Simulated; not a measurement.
System: Ta, space group Im-3m (No. 229).

The given structure:
```xyz
7
Lattice="-1.6513 1.6513 -1.6513 -3.3026 -3.3026 0.0000 -1.6513 4.9538 8.2564" Properties=species:S:1:pos:R:3 pbc="T T T"
Ta   -3.1846   -0.3540   -0.5899
Ta   -1.5333    4.5999    7.6665
Ta   -3.1846   -0.3540    2.7126
Ta   -1.5333    1.2973    1.0614
Ta   -4.8359    1.2973    4.3639
Ta   -3.1846    2.9486    2.7126
Ta   -3.1846    2.9486    6.0152
```

How it was computed, with an electronic-structure code: rigid opening of a crystal across a plane by lengthening cell vector c along the normal, one cut a cell, unrelaxed, by plane-wave density functional theory with PAW datasets, free energies less that of the undisturbed cell; scalar-relativistic. Level: PBEsol, no spin polarisation.

wave cutoff 420 eV; k mesh 16×10×5; occupations Gaussian; smearing width 0.15 eV; k shift (0, 0, 0) (mesh steps); start as given; height of the cut 0 (fraction of cell vector c).

What does the calculation give for the separation energy and traction against opening? The opening takes the values −0.30, −0.15, 0.00, 0.25, 0.50, 0.75, 1.00, 1.50, 2.00, 3.00, 4.50, 6.00 Å.

The energy levels off at about 6390 mJ/m², the work of separating the two rigid halves, or 3200 mJ/m² for each new face on average. The energy rises on both sides of the starting structure, which is therefore the lowest of these points. The separation energy is 469.2 mJ/m² at opening −0.30 Å and 6392.1 mJ/m² at 6.00 Å; the lowest computed point is at opening 0.00 Å (0.0 mJ/m²), in a single well. The traction goes from −40.74 GPa at opening −0.30 Å to 0.06 GPa at 6.00 Å, not monotonically, with a high of 33.87 GPa at 0.75 Å.

```csv
opening (Å),separation energy (mJ/m²),traction (GPa)
-0.30,469.2,-40.74
-0.15,68.5,-14.26
0.00,0.0,3.96
0.25,357.6,22.76
0.50,1056.7,31.79
0.75,1889.0,33.87
1.00,2714.4,31.66
1.50,4084.0,22.79
2.00,5012.6,14.77
3.00,5959.5,5.48
4.50,6348.7,0.81
6.00,6392.1,0.06
```

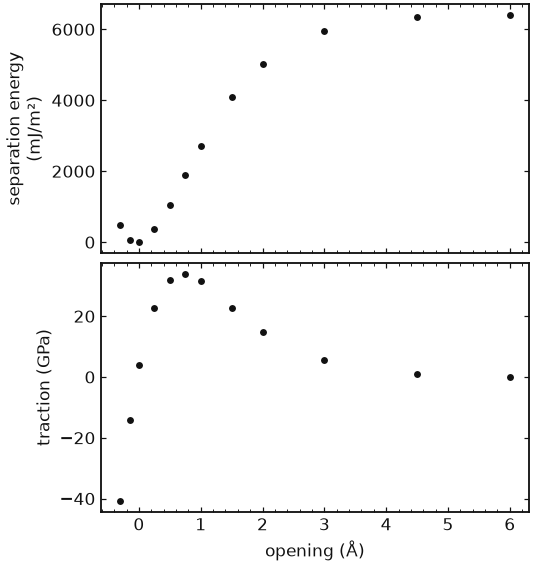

Limits of the calculation: reference crystal is not relaxed.

Run times: 12 of the runs behind this (PBEsol single point; inputs of 7 atoms) needed 39 to 84 s of wall time each (median 45 s), on 2 threads of Intel Xeon Platinum 8375C (Ice Lake). Launch command: `dft run input.yaml --threads 2 --pin off --max-ram 5120MiB --backend cpu --events-out ev --progress --plain --runs-dir out`. The hosts were shared with other jobs. The program was a development build.
